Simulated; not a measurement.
# Calculations on TiAl2

Part 1: Relaxation

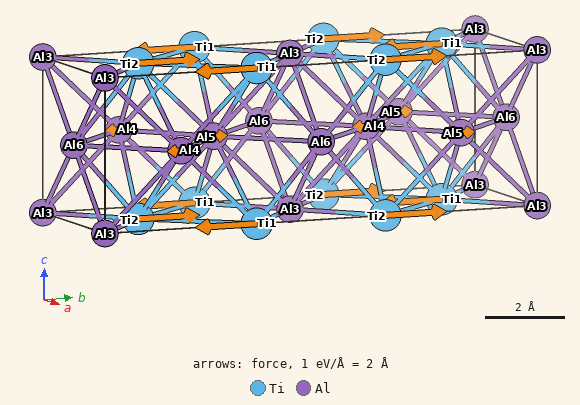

Starting geometry of solid TiAl2 (set up in Cmmm) (coarse preliminary run) with the computed forces as orange arrows. Style: ball-and-stick. Shown: the conventional cell (2 times the calculation's cell), slightly off an axis. Lengths and directions refer to the drawn axes.

Level of theory: DFT PBE, scalar-relativistic, plane waves, PAW. Settings: plane-wave cutoff 420 eV; k-point mesh 6 × 6 × 6; occupations gaussian; smearing width 0.1 eV; no spin polarisation; cell and atoms relaxed; force threshold 0.05 eV/Å; at most 80 steps.

> What follows when this structure is relaxed?

It isn't relaxed: the largest force vector, on Ti atoms, is 0.87 eV/Å. The atoms end up moving mostly along the starting forces (cosine between the two patterns 0.99). The energy falls by 89.1 meV per cell of the calculation in 3 accepted moves (4 points after the start). The largest force component goes from 0.87 to 0.023 eV/Å. Pressure: −0.03 GPa at the start and 0.00 GPa at the end. At 1 point the geometry stayed and the basis and grid were re-selected for the new cell (energy shift of 0.2 meV per cell of the calculation at most each time). The largest moves relative to the cell, 0.086 Å, are those of Ti1 and Ti2. Ti1 goes along −b. By element the largest moves are Ti 0.086 Å, Al 0.036 Å. The drawn cell changes as follows: a 3.959 → 3.930 Å (−0.7 %), b 12.094 → 12.153 Å (+0.5 %), c 4.032 → 4.011 Å (−0.5 %); the volume changes by −0.7 %. Among the contacts that change: Ti1–Ti2 3.144 → 3.012 Å, Ti1–Al6 2.704 → 2.761 Å, Ti1–Al3 2.677 → 2.731 Å, Al4–Al5 2.669 → 2.713 Å. The space group stays Cmmm (No. 65).

Part 2: Relaxation

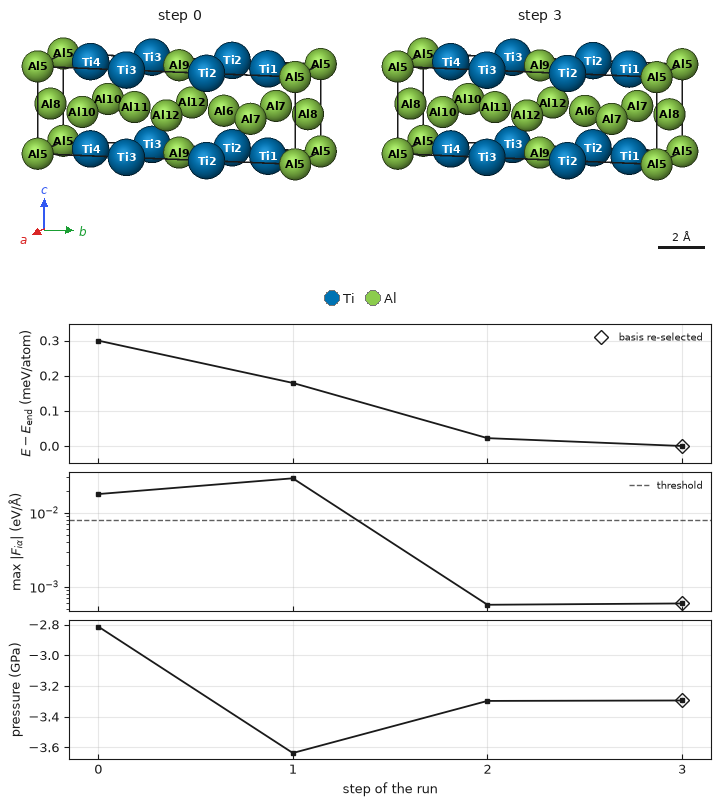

First and last geometry of a relaxation of solid TiAl₂ (set up in Cmmm), with the history of the run. The picture is a spheres-only view of the cell of the calculation, seen slightly off an axis.

Case: uniaxial strain along a of +6.0 %; b, c and atoms relaxed.

Level of theory: DFT PBEsol, scalar-relativistic, plane waves, PAW.

The input:
```yaml
crystal:
  lattice:
    - [4.1347079527, 0.0, 0.0]
    - [0.0, 11.8717650431, 0.0]
    - [0.0, 0.0, 3.9128386026]
  atoms:
    - { symbol: Ti, position: [0.5, 0.8443633547, 0.0] }
    - { symbol: Ti, position: [0.0, 0.6556366453, 0.0] }
    - { symbol: Ti, position: [0.0, 0.3443633547, 0.0] }
    - { symbol: Ti, position: [0.5, 0.1556366453, 0.0] }
    - { symbol: Al, position: [0.0, 0.0, 0.0] }
    - { symbol: Al, position: [0.5, 0.6734822025, 0.5] }
    - { symbol: Al, position: [0.0, 0.8265177975, 0.5] }
    - { symbol: Al, position: [0.5, 0.0, 0.5] }
    - { symbol: Al, position: [0.5, 0.5, 0.0] }
    - { symbol: Al, position: [0.0, 0.1734822025, 0.5] }
    - { symbol: Al, position: [0.5, 0.3265177975, 0.5] }
    - { symbol: Al, position: [0.0, 0.5, 0.5] }
basis:
  ecutwfc: 420
kpoints:
  mp_grid: { grid: [10, 4, 10] }
hamiltonian:
  xc: pbesol
scf:
  occupations: { method: gaussian, width: 0.1 }
output:
  forces: true
  stress: true
  eigenvalues: true
relax:
  adjacent_minimum: "off"
  f_tol: 0.008
  max_steps: 40
  cell: { stress_tol: 0.015, fix: [a, angles] }
```

Run as
```bash
dft run input.yaml --threads 1 --pin off --max-ram 2560MiB --backend cpu --events-out ev --progress --plain --runs-dir out
```

### Read the history and describe the run.

It converged. The energy falls by 0.3 meV per atom in 2 accepted moves (3 points after the start). Largest force component: 0.018 eV/Å at the start, 0.0006 eV/Å at the end. Pressure: −2.81 GPa at the start and −3.29 GPa at the end. At 1 point the geometry stayed and the basis and grid were re-selected for the new cell (energy shift of less than 0.05 meV per atom at most each time). The atoms keep their places relative to the cell (all moves are under 0.005 Å). Cell: a unchanged at 4.135 Å, b 11.872 → 11.942 Å (+0.6 %), c 3.913 → 3.908 Å (−0.1 %). Volume +0.5 %. Near-neighbour distances that change, for instance: Ti1–Ti2 3.049 → 3.062 Å, Al11–Al12 2.918 → 2.929 Å, Al5–Al10 2.841 → 2.850 Å, Ti1–Al6 2.818 → 2.824 Å. The space group stays Cmmm (No. 65).

```
step  E − E(0), meV/atom  largest force component, eV/Å  pressure, GPa  volume, Å³/atom                      note
   0                0.00                         0.0179          -2.81           16.006                          
   1               -0.12                         0.0293          -3.64           16.134                          
   2               -0.28                         0.0006          -3.30           16.079                          
   3               -0.30                         0.0006          -3.29           16.079  same geometry, new basis
```

Part 3: A change

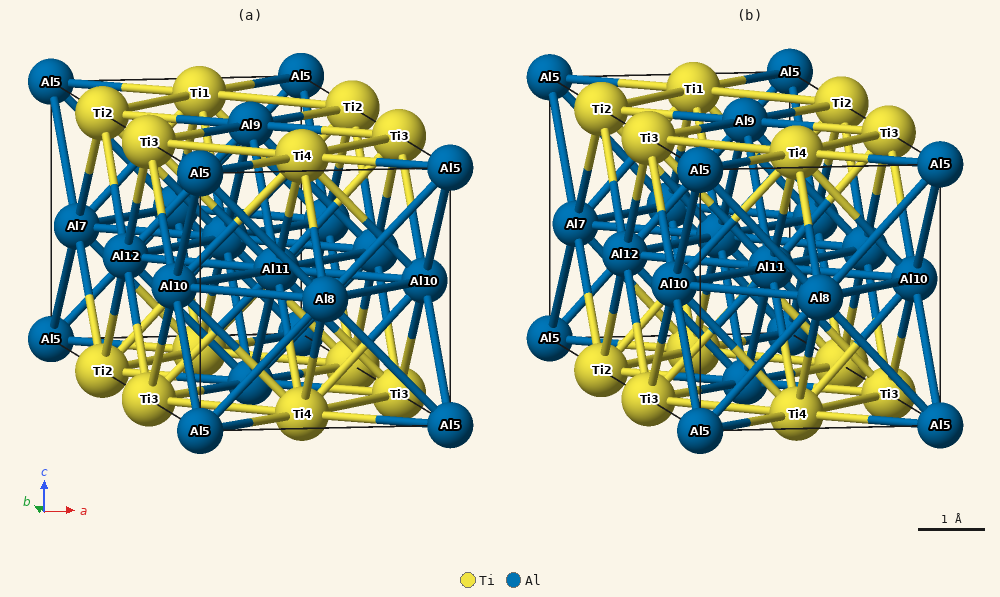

Left: a crystal of TiAl2 (set up in Cmmm). Right: the same structure after one change, at the same scale. Style: ball-and-stick. Shown: the cell of the calculation, slightly off an axis.

Theory: DFT PBEsol, scalar-relativistic, plane waves, PAW. Set-up: plane-wave cutoff 420 eV; k-point mesh 10 × 4 × 10; occupations gaussian; smearing width 0.1 eV; no spin polarisation.

**What was changed?**

Uniaxial strain along a, −4.0 %, is applied. The b and c axes and the atoms are relaxed.

**How do the computed properties respond?**

It costs 13.5 meV per atom. Pressure: 0.0 GPa before, 2.3 GPa after. The principal stresses (compression positive) are 6.9 GPa along a and none across it. The drawn cell changes as follows: a 3.901 → 3.745 Å (−4.0 %), b 12.053 → 12.157 Å (+0.9 %), c 3.972 → 4.028 Å (+1.4 %); the volume changes by −1.8 %. The largest moves relative to the cell, 0.012 Å, are those of Ti atoms. Largest moves by element: Ti 0.012 Å, Al 0.008 Å. Some distances before and after: Ti–Ti 2.986 → 2.932 Å, Al–Al 2.854 → 2.809 Å, Al–Ti 2.737 → 2.776 Å, Al–Ti 2.711 → 2.675 Å. The space group stays Cmmm (No. 65).

Part 4: Series

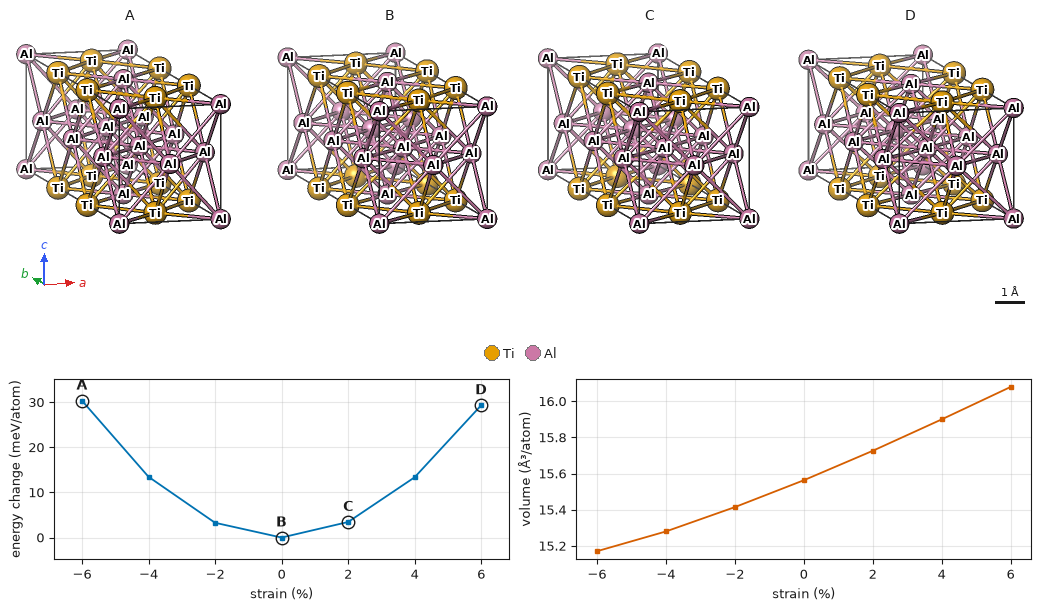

Members of a series of calculations on a crystal of TiAl2 (set up in Cmmm), marked on the first curve. A ball-and-stick model of the cell of the calculation, seen slightly off an axis.

Theory: DFT PBEsol, scalar-relativistic, plane waves, PAW. (plane-wave cutoff 420 eV; k-point mesh 10 × 4 × 10; occupations gaussian; smearing width 0.1 eV; no spin polarisation)

**Which kind of strain is it, and how does the structure respond?**

Uniaxial strain along a; b, c and atoms relaxed. A (strain −6.0 %): energy change 30.4 meV/atom, volume 15.17 Å³ per atom. B (strain 0.0 %): energy change 0.0 meV/atom, volume 15.56 Å³ per atom. C (strain 2.0 %): energy change 3.5 meV/atom, volume 15.73 Å³ per atom. D (strain 6.0 %): energy change 29.3 meV/atom, volume 16.08 Å³ per atom. The rest compares A with D. Cell: a 3.667 → 4.135 Å (+12.8 %), b 12.227 → 11.942 Å (−2.3 %), c 4.061 → 3.908 Å (−3.8 %). Volume +6.0 %. Near-neighbour distances before and after: Ti–Ti 2.907 → 3.062 Å, Al–Al 2.789 → 2.929 Å, Al–Ti 2.661 → 2.778 Å.

Wall time of the runs, where recorded: PBEsol single point (12 atoms), 1.8 min on one thread of AMD EPYC (Zen 3); PBE cell relaxation (6 atoms), 1.9 min on one thread of Intel Xeon at 2.5 GHz (Skylake/Cascade Lake); PBEsol cell relaxation (6 runs, 12 atoms), 2.1 to 2.9 min each on one thread of Intel Xeon 6975P-C (Granite Rapids). The times give a sense of scale, and aren't a controlled comparison. The hosts were shared with other jobs. The program was a development build.
